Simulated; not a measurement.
```xyz
2
Lattice="1.7256 1.7256 0.0000 -1.7256 1.7256 0.0000 0.0000 0.0000 3.4978" Properties=species:S:1:pos:R:3 pbc="T T T"
Ni    0.0000    0.0000    0.0000
Ni    0.0000    1.7256    1.7489
```

Space group I4/mmm; changed on purpose from its base cell (uniaxial strain along c, a, b and atoms relaxed: +1.0 %); spin-polarised.

The calculation used an electronic-structure code, DFT PBEsol, scalar-relativistic, plane waves, PAW.

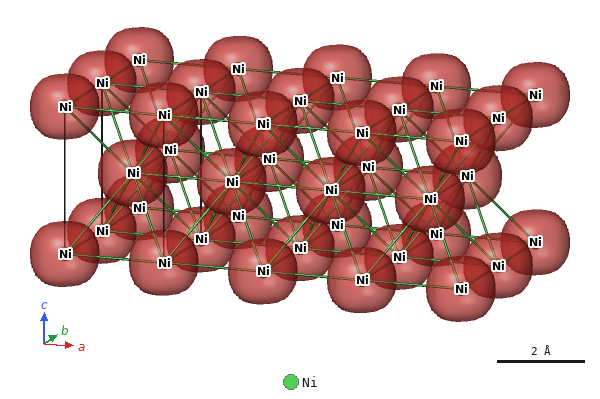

Ni. Isosurface of the spin density (up minus down) at +0.04 e/Å³ (red), seen slightly off an axis. Sticks mark near contacts.

Core electrons are frozen (PAW), and the valence fields are smoothed inside the atomic spheres.

Q: Describe the spin distribution.

A: The largest spin moments sit on Ni: +0.7 μB (×2) in one cell of 2 atoms: parallel main moments (a ferromagnetic arrangement) in this solution. The cell of the calculation (2 atoms) carries 1.3 μB of net spin moment.

Run time: the PBEsol cell relaxation behind this (2 atoms in its input) took 3.2 min of wall time on one thread of Intel Xeon Platinum 8259CL (Skylake/Cascade Lake), with a peak memory of 0.86 GiB. The host was shared, so the time is rough. The program was a development build.
